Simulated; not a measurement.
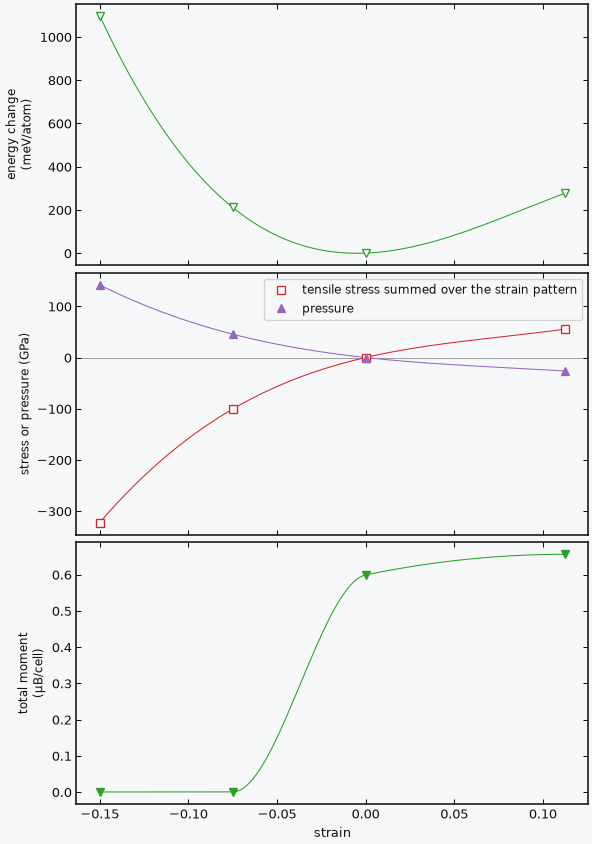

Method: homogeneous strain of a crystal along one Voigt pattern with engineering shear, fractional coordinates fixed, by plane-wave density functional theory with PAW datasets, free energies less that of the undisturbed cell, pressure positive in compression; scalar-relativistic. Level: PBEsol, collinear spin.

| setting | value |
| --- | --- |
| wave cutoff | 420 eV |
| k mesh | 14×14×14 |
| occupations | Gaussian |
| smearing width | 0.15 eV |
| k shift | (0, 0, 0) (mesh steps) |
| start | relaxed |
| strain pattern | (1, 1, 0, 0, 0, 0) (xx yy zz yz xz xy with engineering shear) |

Structure:
```yaml
crystal:
  lattice:
    - [3.51909, 0.00000, 0.00000]
    - [0.00000, 3.51909, 0.00000]
    - [0.00000, 0.00000, 3.51909]
  atoms:
    - { symbol: Al, position: [0.00000, 0.00000, 0.00000] }
    - { symbol: Ni, position: [0.00000, 0.50000, 0.50000] }
    - { symbol: Ni, position: [0.50000, 0.00000, 0.50000] }
    - { symbol: Ni, position: [0.50000, 0.50000, 0.00000] }
```

Figure. Energy change, tensile stress summed over the strain pattern, pressure and total moment against strain for AlNi₃, space group Pm-3m (No. 221).

The energy rises on both sides of the starting structure, which is therefore the lowest of these points. The energy change is 1098 meV/atom at strain −0.1500 and 277 meV/atom at 0.1125; the lowest computed point is at strain 0.0000 (0 meV/atom). The tensile stress summed over the strain pattern rises from −323 GPa at strain −0.1500 to 56 GPa at 0.1125, and changes sign near 0.00. The pressure falls from 142 GPa at strain −0.1500 to −26 GPa at 0.1125, and changes sign near 0.00. The total moment rises from 0.000 μB/cell at strain −0.1500 to 0.656 μB/cell at 0.1125; the moment is lost at −0.1500 and −0.0750.

Caveats: state may not be the lowest.

Cost: 4 of the runs behind this (PBEsol single point; inputs of 4 atoms) needed 28 s to 2.7 min of wall time each, on one thread of Arm Neoverse V2. Launch command: `dft run input.yaml --threads 1 --pin off --max-ram 2560MiB --backend cpu --events-out ev --progress --plain --runs-dir out`. The hosts were shared, and the program was a development build.
